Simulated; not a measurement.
**Run report: GeSi, geometry relaxation**

System: GeSi (P6₃mc, 4 atoms in the cell).
Method: DFT PBEsol, scalar-relativistic, plane waves, PAW, no spin polarisation.

The structure derives from a Materials Project entry. It belongs to a series of runs on one base structure; here: uniaxial strain along c, a, b and atoms relaxed: +1.0 %. Figures and captions count atoms from 1; the log counts them from 0 in places.

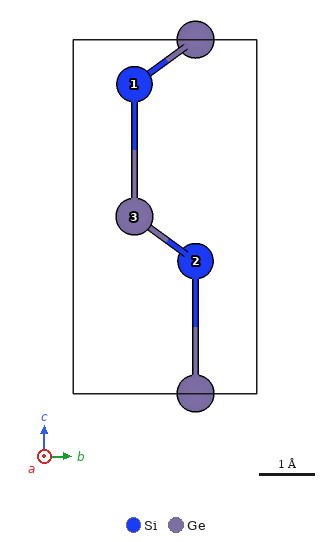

*The starting structure (ball-and-stick view of the cell of the calculation, along the a axis; atoms are numbered from 1 in the order of the input).*

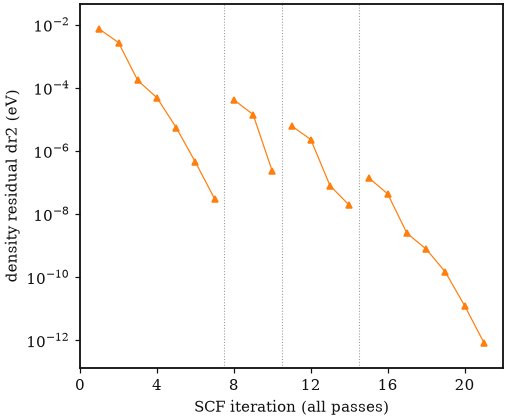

*Convergence of the self-consistent field: density residual dr2 against the SCF iteration. The dotted lines part the SCF passes of the relaxation: geometry steps, rejected trials and re-solves on a re-selected basis.*

The passes take 7, 3, 4 and 7 iterations.

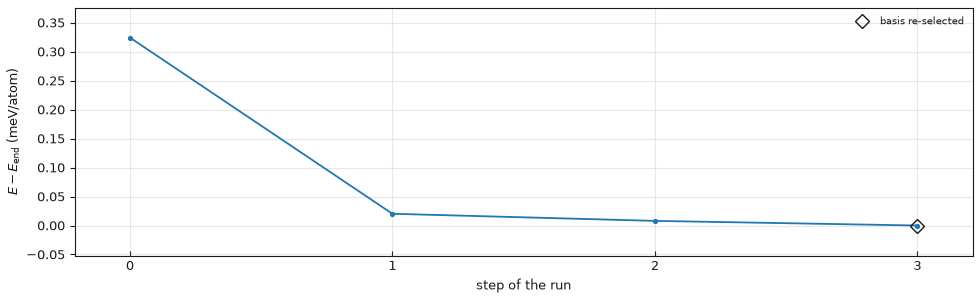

*Progress of the relaxation, step by step (the first geometry is step 0 here and step 1 in the log).*

The energy falls by 0.3 meV per atom in 2 geometry steps. The largest force component goes from 0.12 to 0.00039 eV/Å. Pressure: −0.38 GPa at the start and −0.59 GPa at the end. The largest moves relative to the cell, 0.004 Å, are those of Si1, Si2, Ge3 and Ge4. Largest moves by element: Ge 0.004 Å, Si 0.004 Å. The volume changes by +0.2 %, with a = b 3.891 → 3.895 Å (+0.1 %), c stays at 6.508 Å. Among the contacts that change: Si1–Ge3 2.435 → 2.426 Å, Si1–Ge4 2.391 → 2.397 Å. The space group stays P6_3mc (No. 186). A last SCF at the same geometry on a re-selected plane-wave basis shifts the energy by next to nothing (0.0 meV per atom). (Atoms are counted from 1 in the order of the input.)

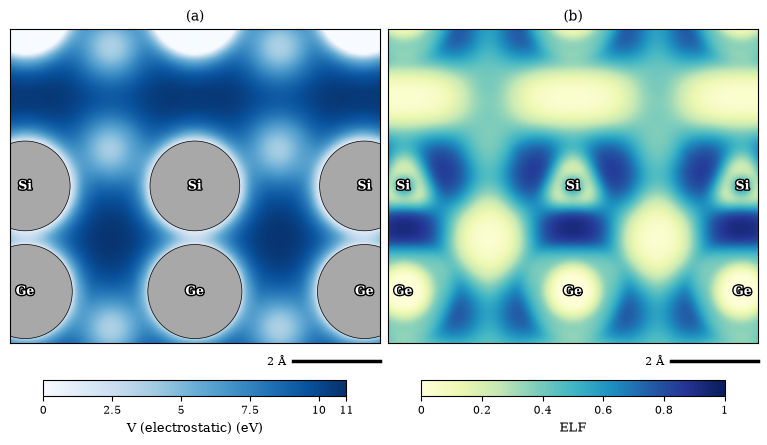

*(a) electrostatic potential energy of an electron; (b) electron localisation function on the (010) plane of the conventional cell. Grey discs, where drawn, cover atomic cores.*

Atoms in the plane: Si and Ge. Outside the cores the potential energy rises away from the atoms and is highest about 2.3 Å from the nearest atoms; outside the discs it spans about 10 eV, and its zero is arbitrary. In a PAW calculation such maps are meaningful between the atoms, not at the nuclei.

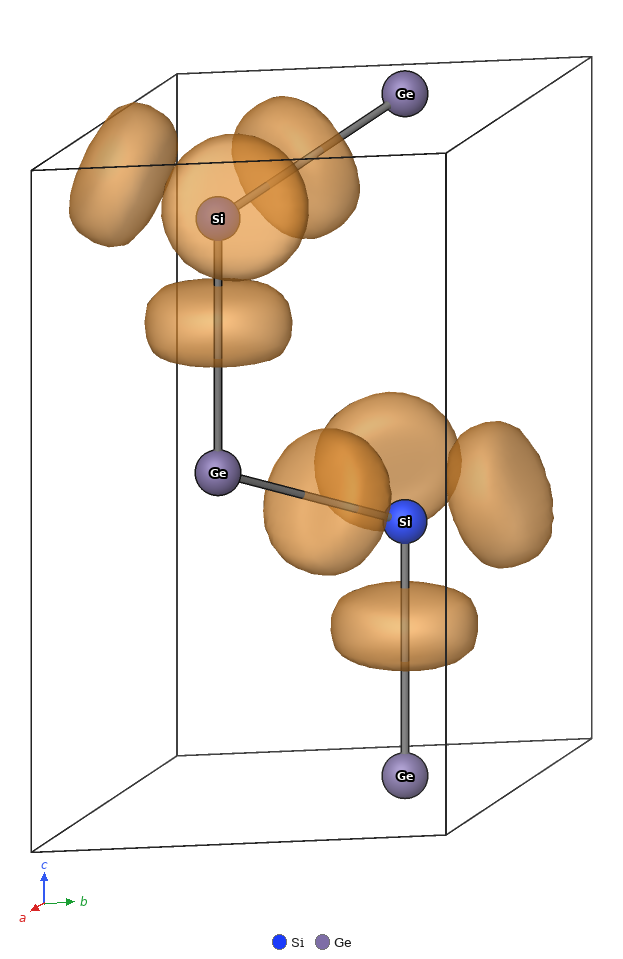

*Isosurface of the ELF at 0.75 (orange), seen slightly off an axis. Only the valence region is drawn (cores and ρ < 0.01 e/Å³ removed). Sticks mark near contacts. The outline is the cell set on symmetry axes.*

Along the contacts the grid gives the following. Si–Ge (2.40 Å): the ELF peaks at about 0.90 between the atoms (localised, shared-pair bonding).

The input and output of the run follow.

### Input file
```yaml
crystal:
  lattice:
    - [3.8908454009, 0.0, 0.0]
    - [-1.9454227004, 3.3695709594, 0.0]
    - [0.0, 0.0, 6.5078266998]
  atoms:
    - { symbol: Si, position: [0.6666666667, 0.3333333333, 0.874546342] }
    - { symbol: Si, position: [0.3333333333, 0.6666666667, 0.374546342] }
    - { symbol: Ge, position: [0.6666666667, 0.3333333333, 0.500452658] }
    - { symbol: Ge, position: [0.3333333333, 0.6666666667, 0.000452658] }
basis:
  ecutwfc: 420
kpoints:
  mp_grid: { grid: [12, 12, 6] }
hamiltonian:
  xc: pbesol
scf:
  occupations: { method: gaussian, width: 0.02 }
output:
  forces: true
  stress: true
  eigenvalues: true
  write_density: true
  write_potential: true
  elf: true
  volumetric_format: npy
relax:
  adjacent_minimum: "off"
  f_tol: 0.008
  max_steps: 40
  cell: { stress_tol: 0.015, fix: [c, angles] }
```

Launched with:
```bash
dft run input.yaml --threads 1 --pin off --max-ram 2560MiB --backend cpu --events-out ev --progress --plain --runs-dir out
```

### Log
```
Warning: crystal.symmetry: narrowed to the stabiliser of the fixed cell quantities (relax.cell.fix) — unitary ops 12 → 4. The narrowing is safe, since a smaller group never makes results wrong: the run goes on under it, on as many k-points as the starting group would need, or more. Excluded: 8 operations that would move a fixed cell quantity at a test strain (relax.cell.fix fixes c, alpha, beta, gamma). The cell can leave their symmetry as it relaxes.
Engine: dft, x86_64-unknown-linux-gnu
Pseudopotentials: kind: paw
Pseudopotential: Si, paw, valence charge 4, recommended cutoff 420 eV (normal), Si.paw
Pseudopotential: Ge, paw, valence charge 14, recommended cutoff 420 eV (normal), Ge.paw
Functional definition: PBEsol
  exchange = pbesol_x
  correlation = pbesol_c
Crystal: 4 atoms, lattice volume = 85.321 Å³
Basis set: ecut = 420 eV, 1689 PW (Γ), exchange–correlation on 54×54×90 points (8 copies of the dense FFT grid, shifted against one another)
Bands: 22, of which v1, the nominal top of the filled ones, is band 18 counted from 1 (17 counted from 0)
Symmetry: 4 space group operations
k-points: 172 of 864 (time reversal used)
Non-local potential: Si, projectors of the file, l = 0: 2, l = 1: 2, l = 2: 2
Non-local potential: Ge, projectors of the file, l = 0: 2, l = 1: 2, l = 2: 3, l = 3: 1
PAW form: soft (Blöchl's): semilocal exchange-correlation on the pseudo side does not see the compensation charge
PAW frozen core: Si, regenerated for the run's functional, and the local potential with it (the file was generated under x = pbe(κ = 0.804, μ = 0.2195149727645171), c = pbe(β = 0.06672455060314922))
PAW frozen core: Ge, regenerated for the run's functional, and the local potential with it (the file was generated under x = pbe(κ = 0.804, μ = 0.2195149727645171), c = pbe(β = 0.06672455060314922))
PAW one-centre angular grid: Si, 110 points (default); XC on 64 Gauss nodes
PAW one-centre angular grid: Ge, 590 points (default); XC on 64 Gauss nodes
Initial density: superposition of atomic densities (neutral atoms: chi_scale 0, normalization atom), corrected by the library's trained network
Initial wavefunctions: pseudopotential atomic-orbital guess
Functional: x = pbesol(κ = 0.804, μ = 0.12345679012345678), c = pbesol(β = 0.046)
SCF iter   1: F=—  HF=-9749.863539 eV  |F-HF|=—  |Δ(HF+E_count)|=         —  Δρ=2.67e-3  dr2=7.32e-3  ethr=1.77e-3  ⟨swp⟩=6.3  Hψ=18585  notcnv=0
preconditioner: auto → Resta (q_TF=auto, 2.363 Å⁻¹)  ε∞=5.0  [insulator: Δε(μ)=0.356 eV  Ē_g=8.023 eV  σ=0.020 eV  W_gap=1.00  n_scr=22 (ndim 8)  ℏωp=16.1 eV  f_vac=0.013  D(μ)=0.00/eV (n_scr^D=0)  ε∞_Penn≈5.0]
SCF iter   2: F=—  HF=-9749.860755 eV  |F-HF|=—  |Δ(HF+E_count)|=   2.78e-3  Δρ=1.64e-3  dr2=2.73e-3  ethr=2.03e-5  ⟨swp⟩=2.1  Hψ=5954  notcnv=0
SCF iter   3: F=—  HF=-9749.860429 eV  |F-HF|=—  |Δ(HF+E_count)|=   3.26e-4  Δρ=6.99e-4  dr2=1.72e-4  ethr=7.59e-6  ⟨swp⟩=2.0  Hψ=7570  notcnv=0
SCF iter   4: F=—  HF=-9749.860217 eV  |F-HF|=—  |Δ(HF+E_count)|=   2.12e-4  Δρ=2.86e-4  dr2=4.88e-5  ethr=4.78e-7  ⟨swp⟩=2.6  Hψ=6424  notcnv=0
SCF iter   5: F=—  HF=-9749.860205 eV  |F-HF|=—  |Δ(HF+E_count)|=   1.17e-5  Δρ=8.59e-5  dr2=5.53e-6  ethr=1.36e-7  ⟨swp⟩=2.0  Hψ=6793  notcnv=0
SCF iter   6: F=—  HF=-9749.860205 eV  |F-HF|=—  |Δ(HF+E_count)|=   9.06e-7  Δρ=2.40e-5  dr2=4.43e-7  ethr=1.54e-8  ⟨swp⟩=2.0  Hψ=6880  notcnv=0
SCF iter   7: F=-9749.860205 eV  HF=-9749.860205 eV  |F-HF|=2.80e-8  |Δ(HF+E_count)|=   1.64e-7  Δρ=8.08e-6  dr2=3.04e-8  ethr=2.78e-10  ⟨swp⟩=9.0  Hψ=28270  notcnv=0
SCF 1 converged in 7 iterations: F = -9749.860205 eV  dr2 = 3.04e-8
  greatest PAW one-centre occupation: 0.998 electrons in one spin orbital (limit 2), on the Ge atom at site 2 (counted from 0), in its partial waves of l = 2
relax step   1: F+E_penalty+E_count = -9749.86020470 eV  Δ(F+E_penalty+E_count) = +0.000e0 eV  max|allowed force component| = 1.156e-1 eV/Å  Δτ_max = 0.0000 Å  P = -0.380 GPa  Ω = 85.321 Å³  fix = [c, alpha, beta, gamma]  reactions: c -2.022 GPa; gamma -0.000 GPa/rad  (7 SCF iters, dr2 threshold 1.00e-7 eV, accepted)
Crystal: 4 atoms, lattice volume = 85.429 Å³
Initial density: handed on by an earlier stage of this run
Initial wavefunctions: those handed on with the density
iter 1 solved again at ethr=1.02e-7 eV; its pass at ethr=3.10e-3 eV (dr2=3.66e-5 eV) is discarded
SCF iter   1: F=—  HF=-9749.861439 eV  |F-HF|=—  |Δ(HF+E_count)|=         —  Δρ=3.23e-4  dr2=4.18e-5  ethr=1.02e-7  ⟨swp⟩=2.5  Hψ=21784  notcnv=0
preconditioner: auto → Resta (q_TF=auto, 2.362 Å⁻¹)  ε∞=5.0  [insulator: Δε(μ)=0.337 eV  Ē_g=8.022 eV  σ=0.020 eV  W_gap=1.00  n_scr=22 (ndim 8)  ℏωp=16.1 eV  f_vac=0.012  D(μ)=0.00/eV (n_scr^D=0)  ε∞_Penn≈5.0]
SCF iter   2: F=—  HF=-9749.861422 eV  |F-HF|=—  |Δ(HF+E_count)|=   1.65e-5  Δρ=1.78e-4  dr2=1.43e-5  ethr=1.02e-7  ⟨swp⟩=1.0  Hψ=3784  notcnv=0
SCF iter   3: F=-9749.861421 eV  HF=-9749.861421 eV  |F-HF|=1.27e-8  |Δ(HF+E_count)|=   9.18e-7  Δρ=1.49e-5  dr2=2.25e-7  ethr=1.11e-9  ⟨swp⟩=7.4  Hψ=25360  notcnv=0
SCF 2 converged in 3 iterations: F = -9749.861421 eV  dr2 = 2.25e-7
  greatest PAW one-centre occupation: 0.998 electrons in one spin orbital (limit 2), on the Ge atom at site 3 (counted from 0), in its partial waves of l = 2
relax step   2: F+E_penalty+E_count = -9749.86142114 eV  Δ(F+E_penalty+E_count) = -1.216e-3 eV  max|allowed force component| = 1.972e-2 eV/Å  Δτ_max = 0.0038 Å  P = -0.505 GPa  Ω = 85.429 Å³  energy of the carried Pulay correction = -1.762e-5 eV  fix = [c, alpha, beta, gamma]  reactions: c -1.798 GPa; gamma -0.000 GPa/rad  (3 SCF iters, dr2 threshold 4.00e-7 eV, accepted)
Crystal: 4 atoms, lattice volume = 85.515 Å³
iter 1 solved again at ethr=1.51e-8 eV; its pass at ethr=3.10e-3 eV (dr2=5.43e-6 eV) is discarded
SCF iter   1: F=—  HF=-9749.861485 eV  |F-HF|=—  |Δ(HF+E_count)|=         —  Δρ=8.71e-5  dr2=6.27e-6  ethr=1.51e-8  ⟨swp⟩=2.0  Hψ=21239  notcnv=0
preconditioner: auto → Resta (q_TF=auto, 2.362 Å⁻¹)  ε∞=5.0  [insulator: Δε(μ)=0.333 eV  Ē_g=8.018 eV  σ=0.020 eV  W_gap=1.00  n_scr=22 (ndim 8)  ℏωp=16.1 eV  f_vac=0.012  D(μ)=0.00/eV (n_scr^D=0)  ε∞_Penn≈5.0]
SCF iter   2: F=—  HF=-9749.861470 eV  |F-HF|=—  |Δ(HF+E_count)|=   1.47e-5  Δρ=5.06e-5  dr2=2.31e-6  ethr=1.51e-8  ⟨swp⟩=1.0  Hψ=3784  notcnv=0
SCF iter   3: F=—  HF=-9749.861470 eV  |F-HF|=—  |Δ(HF+E_count)|=   1.89e-7  Δρ=8.88e-6  dr2=7.95e-8  ethr=6.42e-9  ⟨swp⟩=2.5  Hψ=5665  notcnv=0
SCF iter   4: F=-9749.861470 eV  HF=-9749.861470 eV  |F-HF|=7.75e-9  |Δ(HF+E_count)|=   1.36e-8  Δρ=4.13e-6  dr2=1.92e-8  ethr=1.38e-10  ⟨swp⟩=7.8  Hψ=24465  notcnv=0
SCF 3 converged in 4 iterations: F = -9749.861470 eV  dr2 = 1.92e-8
relax step   3: F+E_penalty+E_count = -9749.86146979 eV  Δ(F+E_penalty+E_count) = -4.865e-5 eV  max|allowed force component| = 3.862e-4 eV/Å  Δτ_max = 0.0006 Å  P = -0.588 GPa  Ω = 85.515 Å³  energy of the carried Pulay correction = -3.149e-5 eV  fix = [c, alpha, beta, gamma]  reactions: c -1.770 GPa; gamma -0.000 GPa/rad  (4 SCF iters, dr2 threshold 4.95e-8 eV, accepted)
Initial wavefunctions: pseudopotential atomic-orbital guess (no wavefunctions were taken with the density)
iter 1 solved again at ethr=2.22e-7 eV; its pass at ethr=3.10e-3 eV (dr2=8.00e-5 eV) is discarded
SCF iter   1: F=—  HF=-9749.861451 eV  |F-HF|=—  |Δ(HF+E_count)|=         —  Δρ=8.67e-5  dr2=1.44e-7  ethr=2.22e-7  ⟨swp⟩=2.2  Hψ=27192  notcnv=0
preconditioner: auto → Resta (q_TF=auto, 2.362 Å⁻¹)  ε∞=5.0  [insulator: Δε(μ)=0.334 eV  Ē_g=8.018 eV  σ=0.020 eV  W_gap=1.00  n_scr=22 (ndim 8)  ℏωp=16.1 eV  f_vac=0.012  D(μ)=0.00/eV (n_scr^D=0)  ε∞_Penn≈5.0]
SCF iter   2: F=—  HF=-9749.861486 eV  |F-HF|=—  |Δ(HF+E_count)|=   3.51e-5  Δρ=4.39e-5  dr2=4.36e-8  ethr=4.01e-10  ⟨swp⟩=2.0  Hψ=6876  notcnv=0
SCF iter   3: F=—  HF=-9749.861502 eV  |F-HF|=—  |Δ(HF+E_count)|=   1.65e-5  Δρ=1.93e-6  dr2=2.47e-9  ethr=1.21e-10  ⟨swp⟩=2.0  Hψ=6802  notcnv=0
SCF iter   4: F=—  HF=-9749.861502 eV  |F-HF|=—  |Δ(HF+E_count)|=  8.00e-10  Δρ=8.38e-7  dr2=7.82e-10  ethr=6.87e-12  ⟨swp⟩=2.0  Hψ=6801  notcnv=0
SCF iter   5: F=—  HF=-9749.861502 eV  |F-HF|=—  |Δ(HF+E_count)|=   2.19e-9  Δρ=3.47e-7  dr2=1.45e-10  ethr=2.17e-12  ⟨swp⟩=2.0  Hψ=4960  notcnv=0
SCF iter   6: F=—  HF=-9749.861502 eV  |F-HF|=—  |Δ(HF+E_count)|=  3.35e-10  Δρ=1.44e-7  dr2=1.25e-11  ethr=1.00e-12  ⟨swp⟩=2.0  Hψ=4280  notcnv=0
SCF iter   7: F=-9749.861502 eV  HF=-9749.861502 eV  |F-HF|=1.82e-12  |Δ(HF+E_count)|=  1.82e-12  Δρ=4.23e-8  dr2=8.51e-13  ethr=1.00e-12  ⟨swp⟩=5.0  Hψ=15132  notcnv=0
SCF 4 converged in 7 iterations: F = -9749.861502 eV  dr2 = 8.51e-13
relax step   4: F+E_penalty+E_count = -9749.86150222 eV  Δ(F+E_penalty+E_count) = -3.243e-5 eV  max|allowed force component| = 3.888e-4 eV/Å  Δτ_max = 0.0000 Å  P = -0.588 GPa  Ω = 85.515 Å³  fix = [c, alpha, beta, gamma]  reactions: c -1.770 GPa; gamma -0.000 GPa/rad  stress off target by 3.07e-3 GPa on what of the cell is left free  SCF on the basis re-selected at this cell (its energy is not comparable with the rows above)  (7 SCF iters)
basis re-selected at this cell: Δ(F+E_penalty+E_count) = -3.243e-5 eV, ΔP = +0.000 GPa vs the last step (what re-selecting the basis moved, of the pressure what is left beyond the Pulay correction that the steps carried, after the strain that the cell walked since its last selection, with what the two solves' SCF thresholds leave and, on support functions, any second-order correction that the steps lacked; it is no measure of the basis error at this ecutwfc). This SCF's stress stands 3.07e-3 GPa from its target on what of the cell is left free (relax.cell.stress_tol is 1.50e-2 GPa) and its largest allowed force component is 3.89e-4 eV/Å (relax.f_tol is 8.00e-3 eV/Å): within both
SCF converged after 7 iterations
Free energy (F): -9749.861502 eV
Harris-Foulkes:  -9749.861502 eV  (|F-HF|=1.82e-12)
Internal energy: -9749.861502 eV  (E = F + TS)
E sigma→0 (E₀):  -9749.861502 eV
Fermi energy:    7.750258 eV
--- Per-component energies (eV) ---
  E_band       = -308.053470
  E_kinetic    = 303.329501
  E_local      = -5311.219999  (includes V_loc(G=0)·N_el)
  E_nonlocal   = 893.155013
  E_hartree    = 2331.642534
  E_xc         = -259.154794
  E_vxc        = -222.994924  (∫ρ·V_xc dr)
  E_paw        = -4957.064922  (= ΣΔE_a)
  E_vpaw       = -633.608728  (= ΣTr[D̂ρ^β])
  E_aug_tail   = 0.000604  (compensation charges beyond the density's cutoff)
  E_ewald      = -2752.448432
  E_core_change = 1.898994  (= ΣΔE_core)
  E_smearing   = -0.000000  (= −TS)
  E_closure    = -0.000000  (closes the sum)
  Σ components = -9749.861502   (vs F -9749.861502, Δ=0.00e0)
--- Forces (eV/Å), atoms counted from 1 ---
  atom   1  Si     0.00000000    -0.00000000     0.00038870
  atom   2  Si    -0.00000000     0.00000000     0.00038870
  atom   3  Ge     0.00000001    -0.00000000    -0.00038883
  atom   4  Ge    -0.00000001     0.00000000    -0.00038883
  max |Σ_I F_I| component: 2.62e-7 eV/Å
--- Stress (GPa, compression-positive) ---
        0.003067       0.000000       0.000000
        0.000000       0.003067      -0.000000
        0.000000      -0.000000      -1.770325
  P = ⅓ Tr σ = -0.5881 GPa (-5.881 kbar)
--- Band table (eV; the first three rows and the last of 172) ---
  k-point 0: bands = ["-17.0034", "-17.0031", "-16.9998", "-16.9998", "-16.9970", "-16.9970", "-16.9748", "-16.9748", "-16.9713", "-16.9713", "-5.0598", "-2.9732", "0.0773", "6.0549", "6.0549", "7.1836", "7.5845", "7.5845", "8.0789", "8.8721", "9.6451", "9.6451"]
  k-point 1: bands = ["-17.0033", "-17.0031", "-16.9996", "-16.9996", "-16.9972", "-16.9972", "-16.9745", "-16.9745", "-16.9715", "-16.9715", "-4.9750", "-3.2480", "0.5224", "6.0689", "6.1254", "6.1254", "7.4160", "7.4160", "8.1671", "9.7927", "9.8076", "9.8076"]
  k-point 2: bands = ["-17.0033", "-17.0032", "-16.9991", "-16.9991", "-16.9977", "-16.9977", "-16.9738", "-16.9738", "-16.9721", "-16.9721", "-4.7235", "-3.7923", "1.5739", "4.4644", "6.3312", "6.3312", "7.0454", "7.0454", "8.4279", "9.3757", "10.1901", "10.1901"]
  k-point 171: bands = ["-17.0055", "-17.0055", "-16.9944", "-16.9944", "-16.9932", "-16.9932", "-16.9748", "-16.9748", "-16.9693", "-16.9693", "-2.3430", "-2.3430", "-0.0185", "-0.0185", "4.9197", "4.9197", "5.0889", "5.0889", "8.1506", "8.1506", "9.3316", "9.3316"]
--- Relaxed structure (3 steps of the walk, 3 accepted, 1 SCFs on fresh bases) ---
  F+E_penalty+E_count = -9749.86150222 eV   max|allowed force component| = 3.888e-4 eV/Å   (the final SCF, on the basis selected at the relaxed cell)
  cell:  # Å, volume = 85.5149 Å³
    - [3.8952712496590483, -2.8900334115907068e-11, 4.667705564384585e-129]
    - [-1.9476356248044957, 3.373403856850342, 6.518134806900082e-129]
    - [7.807202746239035e-129, 1.7096301538891072e-128, 6.5078266998]
  atoms:
    - { symbol: Si, position: [0.6666666671359166, 0.3333333328640833, 0.8738631047226525] }
    - { symbol: Si, position: [0.3333333328640833, 0.6666666671359166, 0.3738631047226523] }
    - { symbol: Ge, position: [0.6666666661374215, 0.3333333338625783, 0.5011358952773478] }
    - { symbol: Ge, position: [0.3333333338625783, 0.6666666661374216, 0.0011358952773476867] }
```

### Trajectory as extended XYZ (Å, eV, eV/Å), 4 frames, from step=1 to step=4
```
4
Lattice="3.8908 0.0000 0.0000 -1.9454 3.3696 0.0000 0.0000 0.0000 6.5078" Properties=species:S:1:pos:R:3:forces:R:3 step=1 energy=-9749.86021 pressure_GPa=-0.38
Si    1.9454    1.1232    5.6914    0.0000   0.0000  -0.1156
Si    0.0000    2.2464    2.4375    0.0000   0.0000  -0.1156
Ge    1.9454    1.1232    3.2569    0.0000   0.0000   0.1156
Ge    0.0000    2.2464    0.0029    0.0000   0.0000   0.1156
4
Lattice="3.8933 0.0000 0.0000 -1.9467 3.3717 0.0000 0.0000 0.0000 6.5078" Properties=species:S:1:pos:R:3:forces:R:3 step=2 energy=-9749.86142 pressure_GPa=-0.51
Si    1.9467    1.1239    5.6876    0.0000   0.0000  -0.0197
Si    0.0000    2.2478    2.4337    0.0000   0.0000  -0.0197
Ge    1.9467    1.1239    3.2607    0.0000   0.0000   0.0197
Ge    0.0000    2.2478    0.0068    0.0000   0.0000   0.0197
4
Lattice="3.8953 0.0000 0.0000 -1.9476 3.3734 0.0000 0.0000 0.0000 6.5078" Properties=species:S:1:pos:R:3:forces:R:3 step=3 energy=-9749.86147 pressure_GPa=-0.59
Si    1.9476    1.1245    5.6870    0.0000   0.0000   0.0004
Si    0.0000    2.2489    2.4330    0.0000   0.0000   0.0004
Ge    1.9476    1.1245    3.2613    0.0000   0.0000  -0.0004
Ge    0.0000    2.2489    0.0074    0.0000   0.0000  -0.0004
4
Lattice="3.8953 0.0000 0.0000 -1.9476 3.3734 0.0000 0.0000 0.0000 6.5078" Properties=species:S:1:pos:R:3:forces:R:3 step=4 energy=-9749.86150 pressure_GPa=-0.59
Si    1.9476    1.1245    5.6870    0.0000   0.0000   0.0004
Si    0.0000    2.2489    2.4330    0.0000   0.0000   0.0004
Ge    1.9476    1.1245    3.2613    0.0000   0.0000  -0.0004
Ge    0.0000    2.2489    0.0074    0.0000   0.0000  -0.0004
```

### Key numbers

- outcome: converged
- space group (tolerance 0.01 Å): P6₃mc (186)
- electrons treated: 36
- free energy: −9749.8615 eV
- Fermi energy: 7.750 eV
- gap on the k-point mesh: 0.33 eV
- pressure: −0.59 GPa
- final volume: 85.51 Å³
- largest force (length of the vector) at the end: under 0.001 eV/Å
- final cell: a = 3.895 Å, b = 3.895 Å, c = 6.508 Å, α = 90.00°, β = 90.00°, γ = 120.00°
- hardware: 1 thread of AMD EPYC (Zen 5), 32 GiB of memory available, shared host
- wall time: 45 s
- peak memory: 0.59 GiB
